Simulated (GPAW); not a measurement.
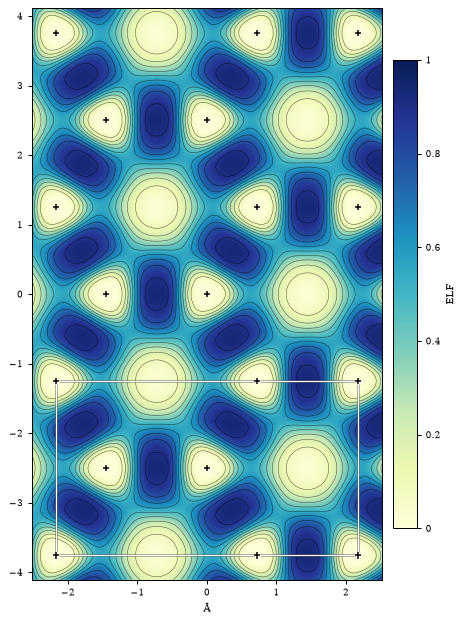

The ELF on a plane through atoms (crosses mark nuclei in the plane).

Method: Kohn-Sham DFT of a periodic cell, PBE, GPAW PAW data sets (gpaw-data 1.2.1) in GPAW.

Candidates:
A. NbSi, a = 3.16 Å, b = 3.16 Å, c = 3.16 Å, α = 90.00°, β = 90.00°, γ = 90.00°. Space group Pm-3m; a generated structure, not necessarily the stable one.
B. C, a = 4.34 Å, b = 2.51 Å, c = 3.77 Å, α = 90.00°, β = 111.88°, γ = 90.00°. Space group C2/m; a cell that goes back to a database of computed crystals (as listed there, or changed since), not necessarily the ambient phase; computed pressure about −11 GPa in this cell.
C. MoSe₂, a = 3.29 Å, b = 3.29 Å, c = 12.90 Å, α = 90.00°, β = 90.00°, γ = 120.00°. Space group P6₃/mmc; not relaxed (largest force 1.1 eV/Å); computed pressure about 8 GPa in this cell.

Which candidate gave the map?

Answer. Candidate B: C on the (001) plane of the conventional cell, which holds C. C–C (1.45 Å): the ELF peaks at about 0.95 between the atoms (localised, covalent bonding).

Run times: 3 timed runs behind this (PBE single point; inputs of 2 to 6 atoms) took 15 to 98 s of wall time each, on one thread of Arm Neoverse V1. The hosts were shared, so the times are rough.
